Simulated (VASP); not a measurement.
## Energy of Ta along an even scaling of the cell

System: Ta (1 atom in the cell).
Method: Kohn-Sham DFT of a periodic cell, PBE, VASP PAW PBE potentials, recommended, no spin polarisation (VASP 6.6.1).

The 7 runs differ only in the geometry, by an even scaling of the cell at fixed fractional positions. The structure derives from an entry of the Crystallography Open Database.

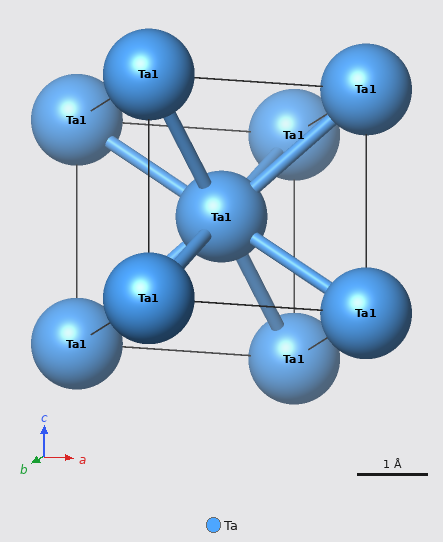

Figure 1. The structure of run 4 (ball-and-stick view of the cell 2 times as large as that of the calculation, set on its symmetry axes, seen at an oblique angle; atoms are numbered from 1 in the order of the input).

## INCAR of run 4
```
SYSTEM = Ta
  PREC = Accurate
  ENCUT = 520
  EDIFF = 1E-7
  ISMEAR = -1
  SIGMA = 0.05
  LREAL = .FALSE.
  LASPH = .TRUE.
  NELM = 100
  ALGO = Normal
  ISIF = 2
  LWAVE = .FALSE.
  LCHARG = .FALSE.
  GGA = PE
  NBANDS = 12
```

## KPOINTS of run 4
```
Automatic mesh
0
G
  11 11 11
  0 0 0
```

## POSCAR of run 4
```
Ta
1.0
   -1.6512800000      1.6512800000      1.6512800000
    1.6512800000     -1.6512800000      1.6512800000
    1.6512800000      1.6512800000     -1.6512800000
Ta
1
Direct
    0.0000000000      0.0000000000      0.0000000000
```

Command:
```bash
cat potpaw_PBE.64/Ta_pv/POTCAR > POTCAR
mpirun -np 1 vasp_std > vasp.out
```

Run 6 has the same physical settings and fractional positions; its lattice vectors (Å) are:
```
  -1.673010    1.673010    1.673010
   1.673010   -1.673010    1.673010
   1.673010    1.673010   -1.673010
```

## Results, with one run withheld

```csv
run,volume per atom (Å³),"free energy per atom, from the lowest run given (meV)",pressure (GPa)
1,16.930,67.25,17.43
2,17.290,34.19,11.97
3,17.650,12.75,7.08
4,18.010,1.70,2.70
5,18.371,0.00,−1.22
6,18.731,?,?
7,19.091,20.99,−7.99
```

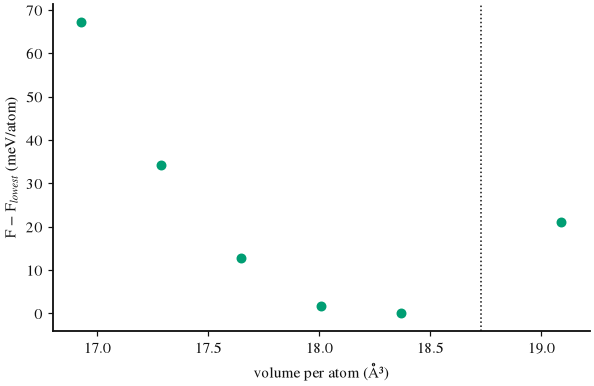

Figure 2. Free energy per atom of the runs given; the dotted line marks run 6.

Estimate the energy of run 6 from the others.

A cubic polynomial in V^(−2/3) (the Birch–Murnaghan form), fitted to the 6 runs given, misses them by at most 0.01 meV per atom. With x = V^(−2/3) − 0.14632 Å⁻², it reads F = 4.9179 + 5089.5 x + 1.2178e+06 x² + 1.7779e+06 x³ (meV per atom). At run 6 it gives 6.72 meV per atom, and the run itself gives 6.70. The slope of the fit gives a pressure −dF/dV of −4.73 GPa there, and the run prints −4.77 GPa. The fit has its minimum at 18.258 Å³ per atom, where V d²F/dV² gives 196 GPa: the bulk modulus at this level, since symmetry fixes the shape and the positions.

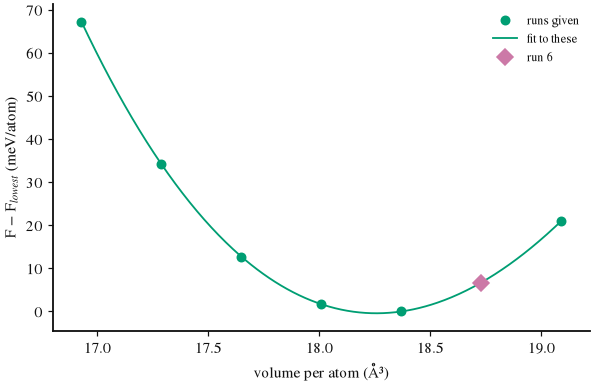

Figure 3. The fit and the withheld run.

## OSZICAR and lines of OUTCAR (run 6)
```
N       E                     dE             d eps       ncg     rms          rms(c)
DAV:   1     0.611278207798E+02    0.61128E+02   -0.62520E+03  1344   0.878E+02
DAV:   2    -0.113356466151E+02   -0.72463E+02   -0.70742E+02  1496   0.246E+02
DAV:   3    -0.122996590091E+02   -0.96401E+00   -0.95778E+00  1596   0.271E+01
DAV:   4    -0.123022845940E+02   -0.26256E-02   -0.26253E-02  1524   0.153E+00
DAV:   5    -0.123022948676E+02   -0.10274E-04   -0.10274E-04  1584   0.911E-02    0.126E+01
DAV:   6    -0.119249788840E+02    0.37732E+00   -0.30893E-01  1584   0.597E+00    0.601E+00
DAV:   7    -0.118145246187E+02    0.11045E+00   -0.28113E-01  1516   0.523E+00    0.367E-01
DAV:   8    -0.118135937249E+02    0.93089E-03   -0.76379E-03  1496   0.755E-01    0.200E-01
DAV:   9    -0.118135453209E+02    0.48404E-04   -0.21018E-04  1592   0.149E-01    0.271E-02
DAV:  10    -0.118135375406E+02    0.77802E-05   -0.59597E-06  1504   0.248E-02    0.256E-03
DAV:  11    -0.118135380218E+02   -0.48122E-06   -0.28245E-07  1520   0.598E-03    0.485E-04
DAV:  12    -0.118135378841E+02    0.13768E-06   -0.38620E-09   860   0.667E-04    0.175E-04
DAV:  13    -0.118135379101E+02   -0.25954E-07   -0.25280E-10   740   0.187E-04
   1 F= -.11813538E+02 E0= -.11808311E+02  d E =-.104534E-01
[... from OUTCAR:]
  free energy    TOTEN  =       -11.81353791 eV
  energy without entropy =      -11.80308455  energy(sigma->0) =      -11.80831123
 E-fermi :   5.1615     XC(G=0): -12.4186     alpha+bet :-12.7883
  free  energy   TOTEN  =       -11.8135379101 eV
  energy  without entropy=      -11.8030845463  energy(sigma->0) =      -11.80831123
```

Notes: Spin–orbit coupling is left out, which matters for Ta.

Wall time of the runs: PBE single point, 4.9 s; PBE equation of state (5 runs), 7 to 7.8 s each. They ran on one MPI rank of AMD EPYC 9R45 (Zen 5). The times give a sense of scale, and aren't a controlled comparison. The hosts were shared with other jobs, which can slow a run.
